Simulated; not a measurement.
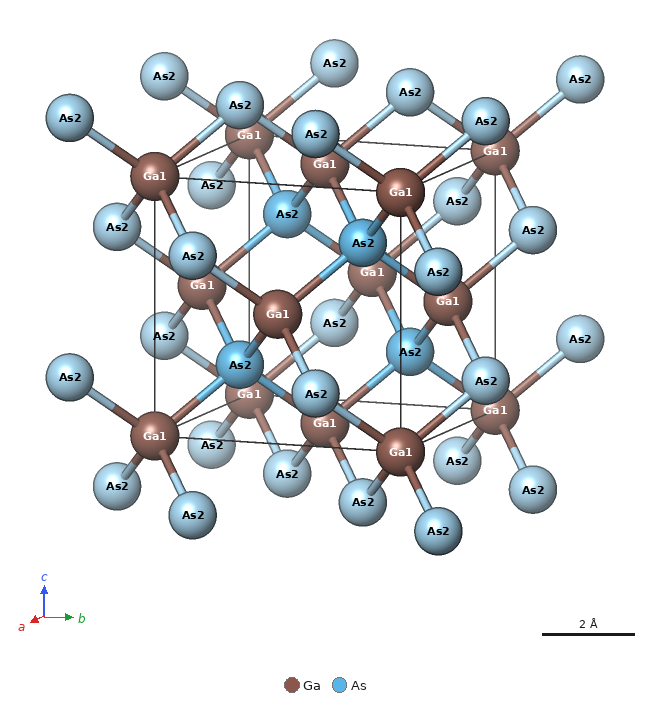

The structure as given in the input (ball-and-stick view of the cell 4 times as large as that of the calculation, set on its symmetry axes, seen slightly off an axis; neighbours outside the cell are drawn fainter; atoms are numbered from 1 in the order of the input). An atom can appear more than once, as a periodic image.

## Run report: GaAs, geometry relaxation

System: GaAs (F-43m, 2 atoms in the cell).
Method: DFT PBE, scalar-relativistic, plane waves, PAW, no spin polarisation.

The structure comes from a database or a generator, so it may or may not be a known phase. Figures and captions count atoms from 1; the log counts them from 0 in places.

## What the program printed
```
Engine: dft, aarch64-unknown-linux-gnu
Pseudopotentials: kind: paw
Pseudopotential: Ga, paw, valence charge 13, recommended cutoff 420 eV (normal), Ga.paw
Pseudopotential: As, paw, valence charge 15, recommended cutoff 420 eV (normal), As.paw
Functional definition: PBE
  parameter kappa = 0.804
  parameter beta = 0.06672455060314922
  exchange = pbe_x(kappa = kappa, mu = beta*pi^2/3)
  correlation = pbe_c(beta = beta)
Crystal: 2 atoms, lattice volume = 47.413 Å³
Basis set: ecut = 420 eV, 941 PW (Γ), exchange–correlation on 60×60×60 points (8 copies of the dense FFT grid, shifted against one another)
Bands: 18, of which v1, the nominal top of the filled ones, is band 14 counted from 1 (13 counted from 0)
Symmetry: 24 space group operations
Space group: F-43m (ITA 216), of the structure as read, at distance tolerance 3.6e-5 Å
k-points: 72 of 1728 (time reversal used)
Non-local potential: Ga, projectors of the file, l = 0: 2, l = 1: 2, l = 2: 3, l = 3: 1
Non-local potential: As, projectors of the file, l = 0: 2, l = 1: 2, l = 2: 3, l = 3: 1
PAW form: soft (Blöchl's): semilocal exchange-correlation on the pseudo side does not see the compensation charge
PAW one-centre angular grid: Ga, 590 points (default); XC on 64 Gauss nodes
PAW one-centre angular grid: As, 590 points (default); XC on 64 Gauss nodes
Initial density: superposition of atomic densities (neutral atoms: chi_scale 0, normalization atom), corrected by the library's trained network
Initial wavefunctions: pseudopotential atomic-orbital guess
Functional: x = pbe(κ = 0.804, μ = 0.2195149727645171), c = pbe(β = 0.06672455060314922)
SCF iter   1: F=—  HF=-8639.861625 eV  |F-HF|=—  |Δ(HF+E_count)|=         —  Δρ=1.94e-3  dr2=3.12e-3  ethr=1.77e-3  ⟨swp⟩=6.0  Hψ=6006  notcnv=0
preconditioner: auto → none  [insulator: Δε(μ)=0.150 eV  Ē_g=15.262 eV  σ=0.020 eV  W_gap=1.00  n_scr=14 (ndim 8)  ℏωp=22.9 eV  f_vac=0.103  D(μ)=0.00/eV (n_scr^D=0)  ε∞_Penn≈3.2]
SCF iter   2: F=—  HF=-8639.860669 eV  |F-HF|=—  |Δ(HF+E_count)|=   9.56e-4  Δρ=8.62e-4  dr2=3.46e-4  ethr=1.11e-5  ⟨swp⟩=2.0  Hψ=2808  notcnv=0
SCF iter   3: F=—  HF=-8639.860613 eV  |F-HF|=—  |Δ(HF+E_count)|=   5.63e-5  Δρ=2.91e-4  dr2=4.91e-5  ethr=1.24e-6  ⟨swp⟩=2.0  Hψ=2132  notcnv=0
SCF iter   4: F=—  HF=-8639.860629 eV  |F-HF|=—  |Δ(HF+E_count)|=   1.65e-5  Δρ=1.11e-4  dr2=5.46e-6  ethr=1.75e-7  ⟨swp⟩=2.0  Hψ=1944  notcnv=0
SCF iter   5: F=—  HF=-8639.860638 eV  |F-HF|=—  |Δ(HF+E_count)|=   8.38e-6  Δρ=2.16e-5  dr2=1.18e-7  ethr=1.95e-8  ⟨swp⟩=2.0  Hψ=1944  notcnv=0
SCF iter   6: F=-8639.860638 eV  HF=-8639.860638 eV  |F-HF|=7.52e-9  |Δ(HF+E_count)|=   1.74e-7  Δρ=6.21e-6  dr2=1.73e-8  ethr=3.57e-10  ⟨swp⟩=8.7  Hψ=9506  notcnv=0
SCF 1 converged in 6 iterations: F = -8639.860638 eV  dr2 = 1.73e-8
  greatest PAW one-centre occupation: 0.999 electrons in one spin orbital (limit 2), on the As atom at site 1 (counted from 0), in its partial waves of l = 2
relax step   1: F+E_penalty+E_count = -8639.86063782 eV  Δ(F+E_penalty+E_count) = +0.000e0 eV  max|allowed force component| = 1.122e-16 eV/Å  Δτ_max = 0.0000 Å  P = +0.002 GPa  Ω = 47.413 Å³  (6 SCF iters, dr2 threshold 1.00e-7 eV, accepted)
Initial density: handed on by an earlier stage of this run
Initial wavefunctions: pseudopotential atomic-orbital guess (no wavefunctions were taken with the density)
iter 1 solved again at ethr=2.59e-7 eV; its pass at ethr=3.10e-3 eV (dr2=7.24e-5 eV) is discarded
SCF iter   1: F=—  HF=-8639.860638 eV  |F-HF|=—  |Δ(HF+E_count)|=         —  Δρ=6.27e-6  dr2=1.73e-8  ethr=2.59e-7  ⟨swp⟩=3.0  Hψ=9111  notcnv=0
eigensolver tolerance schedule: the retry pair's looser diagonalisation over-reported the residual by 4191.44 of it (diagonalisation noise at 0.54 of the residual, at the tolerance the schedule requests for it); recorded, not acted on — ethr = c·dr2/N_el stays at c = 1.0e-1
preconditioner: auto → none  [insulator: Δε(μ)=0.161 eV  Ē_g=15.249 eV  σ=0.020 eV  W_gap=1.00  n_scr=14 (ndim 8)  ℏωp=22.9 eV  f_vac=0.094  D(μ)=0.00/eV (n_scr^D=0)  ε∞_Penn≈3.3]
SCF iter   2: F=—  HF=-8639.860638 eV  |F-HF|=—  |Δ(HF+E_count)|=   2.59e-9  Δρ=2.90e-6  dr2=3.69e-9  ethr=6.17e-11  ⟨swp⟩=2.0  Hψ=2307  notcnv=0
SCF iter   3: F=—  HF=-8639.860638 eV  |F-HF|=—  |Δ(HF+E_count)|=   5.34e-9  Δρ=1.74e-6  dr2=1.07e-9  ethr=1.32e-11  ⟨swp⟩=2.4  Hψ=2074  notcnv=0
SCF iter   4: F=—  HF=-8639.860638 eV  |F-HF|=—  |Δ(HF+E_count)|=   2.88e-9  Δρ=8.48e-7  dr2=2.79e-10  ethr=3.82e-12  ⟨swp⟩=2.0  Hψ=1944  notcnv=0
SCF iter   5: F=—  HF=-8639.860638 eV  |F-HF|=—  |Δ(HF+E_count)|=  5.33e-10  Δρ=1.60e-7  dr2=1.16e-11  ethr=9.97e-13 (applied; sched 1.00e-12)  ⟨swp⟩=2.3  Hψ=2069  notcnv=0
SCF iter   6: F=-8639.860638 eV  HF=-8639.860638 eV  |F-HF|=1.82e-12  |Δ(HF+E_count)|=  3.82e-11  Δρ=3.54e-8  dr2=4.85e-13  ethr=1.00e-12  ⟨swp⟩=3.1  Hψ=5860  notcnv=0
SCF 2 converged in 6 iterations: F = -8639.860638 eV  dr2 = 4.85e-13
relax step   2: F+E_penalty+E_count = -8639.86063783 eV  Δ(F+E_penalty+E_count) = -1.386e-8 eV  max|allowed force component| = 1.295e-16 eV/Å  Δτ_max = 0.0000 Å  P = +0.002 GPa  Ω = 47.413 Å³  stress off target by 2.28e-3 GPa  SCF on the basis re-selected at this cell (its energy is not comparable with the rows above)  (6 SCF iters)
```

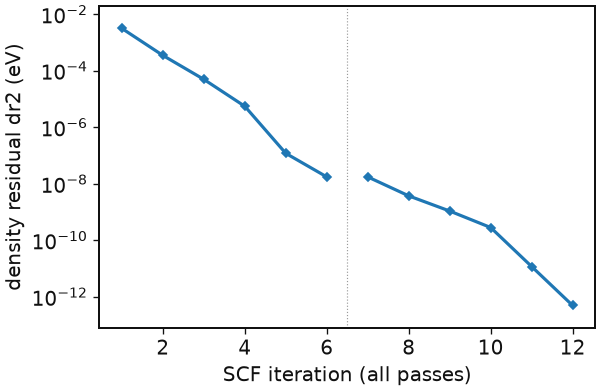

Convergence of the self-consistent field: density residual dr2 against the SCF iteration. The dotted lines part the SCF passes of the relaxation: geometry steps, rejected trials and re-solves on a re-selected basis. The passes take 6 and 6 iterations.

```
basis re-selected at this cell: Δ(F+E_penalty+E_count) = -1.386e-8 eV, ΔP = +0.000 GPa vs the last step (what re-selecting the basis moved, of the pressure what is left beyond the Pulay correction that the steps carried, after the strain that the cell walked since its last selection, with what the two solves' SCF thresholds leave and, on support functions, any second-order correction that the steps lacked; it is no measure of the basis error at this ecutwfc). This SCF's stress stands 2.28e-3 GPa from its target on what of the cell is left free (relax.cell.stress_tol is 1.00e-2 GPa) and its largest allowed force component is 1.30e-16 eV/Å (relax.f_tol is 1.00e-3 eV/Å): within both
SCF converged after 6 iterations
Free energy (F): -8639.860638 eV
Harris-Foulkes:  -8639.860638 eV  (|F-HF|=1.82e-12)
Internal energy: -8639.860638 eV  (E = F + TS)
E sigma→0 (E₀):  -8639.860638 eV
Fermi energy:    7.623327 eV
--- Per-component energies (eV) ---
  E_band       = -327.439032
  E_kinetic    = 218.181491
  E_local      = -3985.353711  (includes V_loc(G=0)·N_el)
  E_nonlocal   = -245.776761
  E_hartree    = 2000.991738
  E_xc         = -147.835036
  E_vxc        = -136.630453  (∫ρ·V_xc dr)
  E_paw        = -3824.406672  (= ΣΔE_a)
  E_vpaw       = -179.842939  (= ΣTr[D̂ρ^β])
  E_aug_tail   = -0.000108  (compensation charges beyond the density's cutoff)
  E_ewald      = -2655.661578
  E_smearing   = -0.000000  (= −TS)
  E_closure    = 0.000000  (closes the sum)
  Σ components = -8639.860638   (vs F -8639.860638, Δ=0.00e0)
--- Forces (eV/Å), atoms counted from 1 ---
  atom   1  Ga     0.00000000    -0.00000000    -0.00000000
  atom   2  As    -0.00000000     0.00000000     0.00000000
  max |Σ_I F_I| component: 2.22e-16 eV/Å
--- Stress (GPa, compression-positive) ---
        0.002280      -0.000000       0.000000
        0.000000       0.002280       0.000000
       -0.000000       0.000000       0.002280
  P = ⅓ Tr σ = 0.0023 GPa (0.023 kbar)
--- Band table (eV; the first three rows and the last of 72) ---
  k-point 0: bands = ["-27.5457", "-27.5457", "-27.5457", "-27.5377", "-27.5377", "-7.1601", "-7.1601", "-7.1601", "-7.0924", "-7.0924", "-4.8500", "7.5416", "7.5416", "7.5416", "7.7024", "11.2677", "11.2677", "11.2677"]
  k-point 1: bands = ["-27.5457", "-27.5457", "-27.5457", "-27.5376", "-27.5376", "-7.1652", "-7.1587", "-7.1587", "-7.0925", "-7.0925", "-4.7738", "6.2606", "7.4371", "7.4371", "8.6518", "11.3930", "11.4256", "11.4256"]
  k-point 2: bands = ["-27.5457", "-27.5456", "-27.5456", "-27.5376", "-27.5376", "-7.1784", "-7.1551", "-7.1551", "-7.0925", "-7.0925", "-4.5521", "4.8413", "7.1891", "7.1891", "8.9802", "11.7833", "11.7833", "12.0815"]
  k-point 71: bands = ["-27.5455", "-27.5452", "-27.5443", "-27.5378", "-27.5372", "-7.2440", "-7.1335", "-7.1222", "-7.1013", "-7.0891", "-2.5098", "1.1182", "4.2328", "4.4243", "11.9389", "12.2398", "12.8030", "13.5694"]
--- Relaxed structure (1 steps of the walk, 1 accepted, 1 SCFs on fresh bases) ---
  F+E_penalty+E_count = -8639.86063783 eV   max|allowed force component| = 1.295e-16 eV/Å   (the final SCF, on the basis selected at the relaxed cell)
  cell:  # Å, volume = 47.4130 Å³
    - [0.0, 2.8726923284, 2.8726923284]
    - [2.8726923284, 0.0, 2.8726923284]
    - [2.8726923284, 2.8726923284, 0.0]
  atoms:
    - { symbol: Ga, position: [0.0, 0.0, 0.0] }
    - { symbol: As, position: [0.25, 0.25, 0.25] }
```

## Trajectory as extended XYZ (Å, eV, eV/Å), 2 frames, from step=1 to step=2
```
2
Lattice="0.0000 2.8727 2.8727 2.8727 0.0000 2.8727 2.8727 2.8727 0.0000" Properties=species:S:1:pos:R:3:forces:R:3 step=1 energy=-8639.86064 pressure_GPa=0.00
Ga    0.0000    0.0000    0.0000    0.0000   0.0000   0.0000
As    1.4363    1.4363    1.4363    0.0000   0.0000   0.0000
2
Lattice="0.0000 2.8727 2.8727 2.8727 0.0000 2.8727 2.8727 2.8727 0.0000" Properties=species:S:1:pos:R:3:forces:R:3 step=2 energy=-8639.86064 pressure_GPa=0.00
Ga    0.0000    0.0000    0.0000    0.0000   0.0000   0.0000
As    1.4363    1.4363    1.4363    0.0000   0.0000   0.0000
```

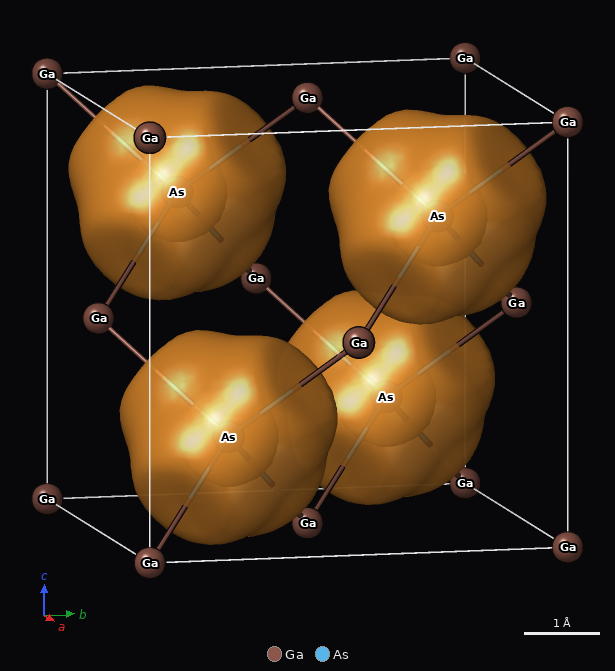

Isosurface of the electron localisation function at 0.55 (orange), seen slightly off an axis. Only the valence region is drawn (cores and ρ < 0.01 e/Å³ removed). Sticks mark near contacts. The outline is the cell set on symmetry axes. The fields are those of the smooth PAW valence density.

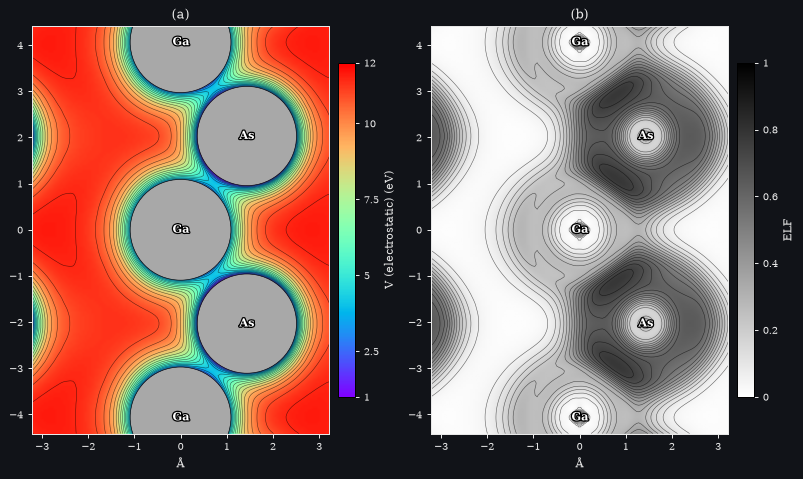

(a) electrostatic potential energy of an electron; (b) ELF on the (101) plane of the conventional cell. Grey discs, where drawn, cover atomic cores. The section cuts through Ga and As sites. Ga–As (2.49 Å): the ELF peaks at about 0.80 between the atoms (a shared electron pair). The strong features right at Ga lie inside the PAW spheres (semicore, d or f shells) and say nothing about bonding. Outside the cores the potential energy rises away from the atoms and is highest about 2.5 Å from the nearest atoms; outside the discs it spans about 10 eV, and its zero is arbitrary.

The run was set up as follows.

## The input
```yaml
crystal:
  lattice:
    - [0.0, 2.8726923284, 2.8726923284]
    - [2.8726923284, 0.0, 2.8726923284]
    - [2.8726923284, 2.8726923284, 0.0]
  atoms:
    - { symbol: Ga, position: [0.0, 0.0, 0.0] }
    - { symbol: As, position: [0.25, 0.25, 0.25] }
basis:
  ecutwfc: 420
kpoints:
  mp_grid: { grid: [12, 12, 12] }
hamiltonian:
  xc: pbe
scf:
  occupations: { method: gaussian, width: 0.02 }
output:
  forces: true
  stress: true
  eigenvalues: true
  write_density: true
  write_potential: true
  elf: true
  volumetric_format: npy
relax:
  adjacent_minimum: "off"
  f_tol: 0.001
  max_steps: 60
  cell: { stress_tol: 0.01 }
```

Launched with:
```bash
dft run input.yaml --threads 1 --pin off --max-ram 2560MiB --backend cpu --events-out ev --progress --plain --runs-dir out
```

## Key numbers

| quantity | value |
| --- | --- |
| outcome | converged |
| space group (tolerance 0.01 Å) | F-43m (216) |
| electrons treated | 28 |
| free energy | −8639.8606 eV |
| Fermi energy | 7.623 eV |
| gap on the k-point mesh | 0.16 eV |
| pressure | 0.00 GPa |
| final volume | 47.41 Å³ |
| largest force (length of the vector) at the end | under 0.001 eV/Å |
| final cell | a = 4.063 Å, b = 4.063 Å, c = 4.063 Å, α = 60.00°, β = 60.00°, γ = 60.00° |
| hardware | 1 thread of Arm Neoverse V2, 240 GiB of memory available, shared host |
| wall time | 14 s |
| peak memory | 0.38 GiB |
